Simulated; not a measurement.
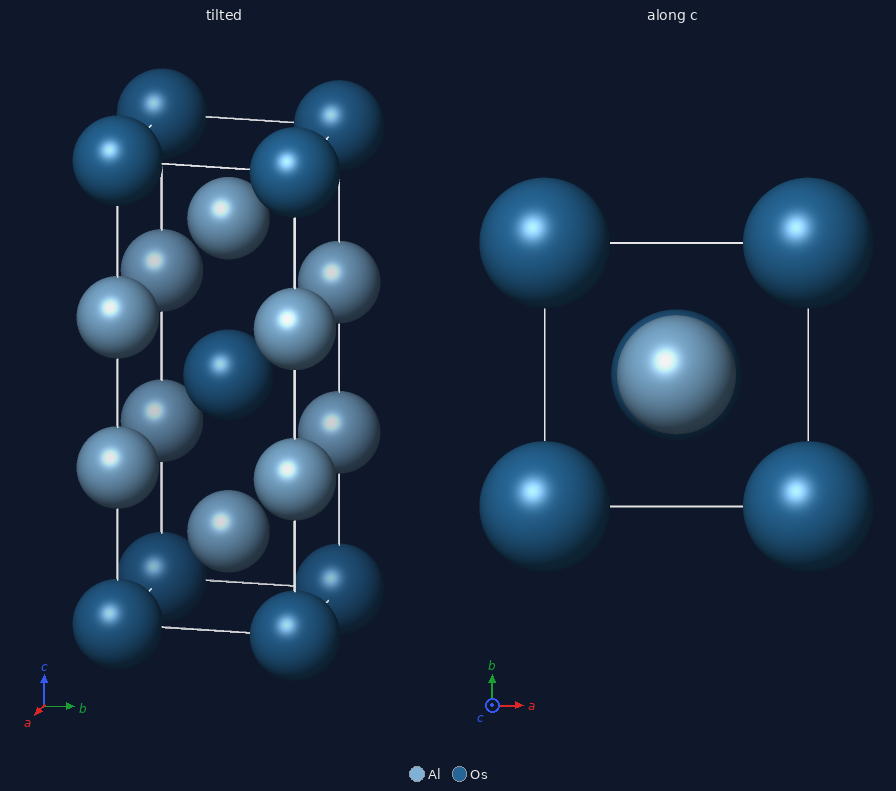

The image is a spheres-only drawing of a crystal, viewed slightly off an axis and along the c axis. One conventional unit cell is framed, with atoms on its boundary repeated. Cell: a = 3.155 Å, b = 3.155 Å, c = 8.303 Å, α = 90.00°, β = 90.00°, γ = 90.00°.

- The formula is Al₂Os.
- The lattice is body-centred tetragonal and the space group I4/mmm (No. 139).
- Cell content 4 Al, 2 Os; Z = 2.
- The coordination shell of Al holds five Al and five Os (about 2.7 Å to Al, 2.6 to 2.8 Å to Os). Os is coordinated by ten Al at about 2.6 to 2.8 Å. Not all metal-metal contacts are counted.

The structure was taken from a structure listed in the Materials Project. The atoms were relaxed in a fixed cell with DFT PBE, scalar-relativistic, plane waves, PAW.

At this level of theory the cell isn't at rest (compressed, at 4 GPa), so its distances can differ from those at equilibrium, the more so the softer the solid.

Cost: the PBE relaxation behind this (3 atoms in its input) needed 7.5 s (wall time) on one thread (processor not recorded). Command: `dft run input.yaml --threads 1 --pin off --max-ram 1331MiB --backend cpu --events-out ev --progress --plain --runs-dir out`. The program was a development build.
